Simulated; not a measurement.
## Pt: 7 runs along one coordinate

System: Pt (2 atoms in the cell).
Method: DFT PBE, scalar-relativistic, plane waves, PAW, no spin polarisation.

The 7 runs differ only in the geometry, by a shift of atoms along one path in a fixed cell. The shift s is measured from run 4: Pt2 moves along the Cartesian direction (0.41, 0.41, 0.82), and Pt1 with it in fixed proportion. The structure derives from an entry of the Crystallography Open Database.

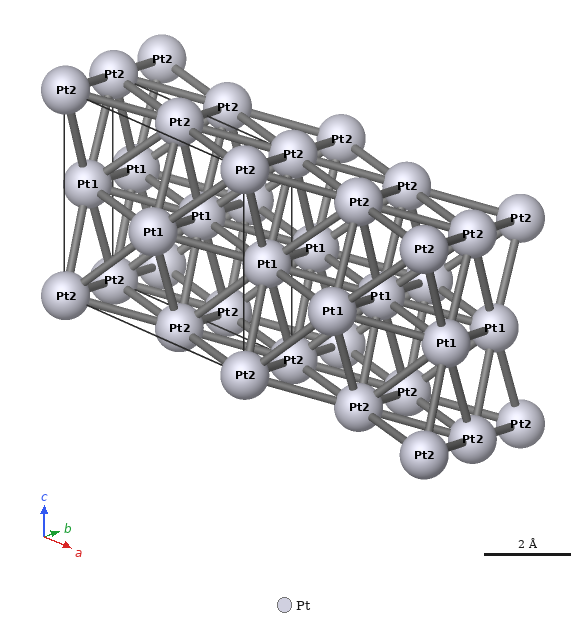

Figure 1. The structure of run 4 (ball-and-stick view of the cell 2 times as large as that of the calculation, set on its symmetry axes, repeated 2 × 2 × 1, seen slightly off an axis; atoms are numbered from 1 in the order of the input).

### Input of run 4
```yaml
crystal:
  lattice:
    - [0.0, -1.9850550544, -1.9850550544]
    - [-1.9850550544, 0.0, -1.9850550544]
    - [1.9850550544, 1.9850550544, -3.9701101089]
  atoms:
    - { symbol: Pt, position: [0.5061698282, 0.5061698282, 0.5] }
    - { symbol: Pt, position: [-0.0061698282, -0.0061698282, 0.0] }
basis:
  ecutwfc: 420
kpoints:
  mp_grid: { grid: [24, 24, 24] }
hamiltonian:
  xc: pbe
scf:
  occupations: { method: gaussian, width: 0.15 }
output:
  forces: true
  stress: true
  eigenvalues: true
```

Command:
```bash
dft run input.yaml --threads 2 --pin off --max-ram 5120MiB --backend cpu --events-out ev --progress --plain --runs-dir out
```

Run 3 differs from it as follows:
```diff
-    - { symbol: Pt, position: [0.5061698282, 0.5061698282, 0.5] }
-    - { symbol: Pt, position: [-0.0061698282, -0.0061698282, 0.0] }
+    - { symbol: Pt, position: [0.5030849141, 0.5030849141, 0.5] }
+    - { symbol: Pt, position: [-0.0030849141, -0.0030849141, 0.0] }
```

### Results, with one run withheld

```tsv
run	shift s of Pt2 (Å)	free energy per atom, from the lowest run given (meV)	pressure (GPa)	force along the path (eV/Å)
1	−0.1500	34.26	1.50	1.084
2	−0.0900	7.49	0.46	0.651
3	−0.0150	?	?	?
4	0.0000	0.00	0.18	−0.340
5	0.0150	3.16	0.30	−0.501
6	0.0450	12.89	0.67	−0.787
7	0.0600	19.25	0.91	−0.905
```

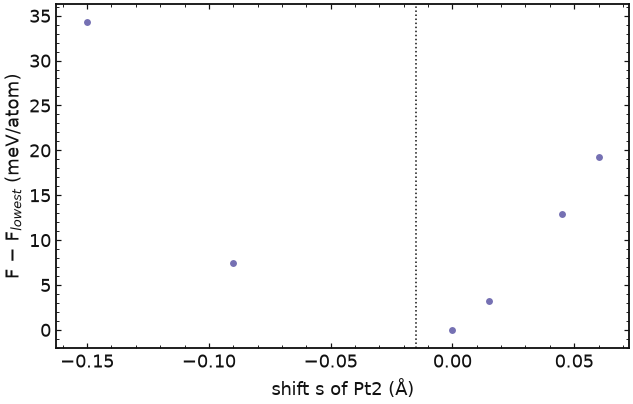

Figure 2. Free energy per atom of the runs given; the dotted line marks run 3.

What should run 3 give?

A cubic polynomial in the coordinate, fitted to the 6 runs given, misses them by at most 0.21 meV per atom. With x = s + 0.0200, it reads F = −1.834 + 46.892 x + 2641.5 x² + 1110.1 x³ (meV per atom). At run 3 it gives −1.53 meV per atom, and the run itself gives −1.92. The slope of the fit gives a force −dF/ds of −0.147 eV/Å along the path (summed over the atoms that move), and the printed forces give −0.172 eV/Å. The fit has its minimum at s = −0.0289 Å.

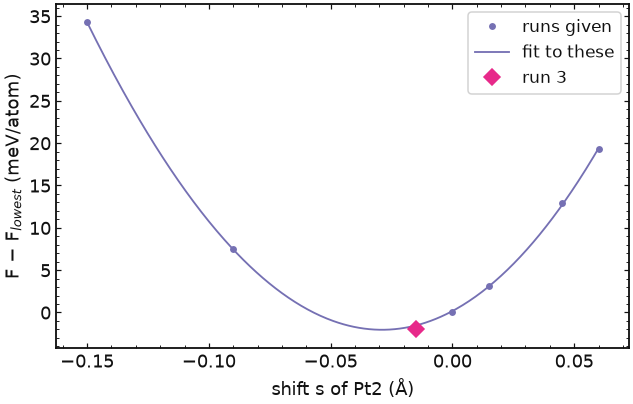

Figure 3. The fit and the withheld run.

### Output, shortened to warnings, some set-up lines, iterations and results (run 3)
```
Basis set: ecut = 420 eV, 633 PW (Γ), exchange–correlation on 40×40×72 points (8 copies of the dense FFT grid, shifted against one another)
Symmetry: 4 space group operations
k-points: 3614 of 13824
Initial density: superposition of atomic densities (neutral atoms: chi_scale 0, normalization atom), corrected by the library's trained network
[...]
SCF iter   1: F=—  HF=-25046.047546 eV  |F-HF|=—  |Δ(HF+E_count)|=         —  Δρ=3.41e-3  dr2=6.06e-4  ethr=1.77e-3  ⟨swp⟩=4.8  Hψ=297383  notcnv=0
SCF iter   2: F=—  HF=-25046.049935 eV  |F-HF|=—  |Δ(HF+E_count)|=   2.39e-3  Δρ=1.89e-3  dr2=1.97e-4  ethr=1.68e-6  ⟨swp⟩=2.4  Hψ=172885  notcnv=0
SCF iter   3: F=—  HF=-25046.050269 eV  |F-HF|=—  |Δ(HF+E_count)|=   3.34e-4  Δρ=1.25e-4  dr2=1.63e-6  ethr=5.47e-7  ⟨swp⟩=2.0  Hψ=115360  notcnv=0
SCF iter   4: F=—  HF=-25046.050271 eV  |F-HF|=—  |Δ(HF+E_count)|=   1.69e-6  Δρ=5.08e-5  dr2=3.86e-7  ethr=4.53e-9  ⟨swp⟩=1.2  Hψ=84947  notcnv=0
SCF iter   5: F=-25046.050271 eV  HF=-25046.050271 eV  |F-HF|=1.46e-9  |Δ(HF+E_count)|=   1.82e-7  Δρ=8.08e-6  dr2=1.93e-8  ethr=1.07e-9  ⟨swp⟩=2.1  Hψ=102308  notcnv=0
SCF iter   6: F=-25046.050271 eV  HF=-25046.050271 eV  |F-HF|=1.02e-10  |Δ(HF+E_count)|=  9.46e-10  Δρ=2.56e-6  dr2=1.44e-9  ethr=5.37e-11  ⟨swp⟩=2.0  Hψ=250323  notcnv=0
SCF 1 converged in 6 iterations: F = -25046.050271 eV  dr2 = 1.44e-9
SCF converged after 6 iterations
Free energy (F): -25046.050271 eV
Harris-Foulkes:  -25046.050271 eV  (|F-HF|=1.02e-10)
Internal energy: -25046.004968 eV  (E = F + TS)
E sigma→0 (E₀):  -25046.027619 eV
Entropy (-TS):   -0.045303 eV (-22.651 meV/atom)
Fermi energy:    22.281797 eV
--- Per-component energies (eV) ---
  E_band       = -290.671247
  E_kinetic    = 1274.031454
  E_local      = -3019.029890  (includes V_loc(G=0)·N_el)
  E_nonlocal   = 399.618209
  E_hartree    = 1118.245048
  E_xc         = -523.203693
  E_vxc        = -605.205409  (∫ρ·V_xc dr)
  E_paw        = -18907.792488  (= ΣΔE_a)
  E_vpaw       = -576.575357  (= ΣTr[D̂ρ^β])
  E_aug_tail   = 0.000407  (compensation charges beyond the density's cutoff)
  E_ewald      = -5387.874014
  E_smearing   = -0.045303  (= −TS)
  E_closure    = 0.000000  (closes the sum)
  Σ components = -25046.050271   (vs F -25046.050271, Δ=0.00e0)
--- Forces (eV/Å), atoms counted from 1 ---
  atom   1  Pt     0.03518511     0.03518511     0.07016136
  atom   2  Pt    -0.03518511    -0.03518511    -0.07016136
  max |Σ_I F_I| component: 1.39e-17 eV/Å
--- Stress (GPa, compression-positive) ---
        0.119975       0.007483       0.012509
        0.007483       0.119975       0.012509
        0.012509       0.012509       0.085204
  P = ⅓ Tr σ = 0.1084 GPa (1.084 kbar)
```

Notes: Spin–orbit coupling is left out, which matters for Pt.

Cost: 7 timed runs behind this (PBE single point; inputs of 2 atoms) needed 43 to 51 s of wall time each (median 46 s), on 2 threads of Intel Xeon at 2.7 GHz. The hosts were shared, and the program was a development build.
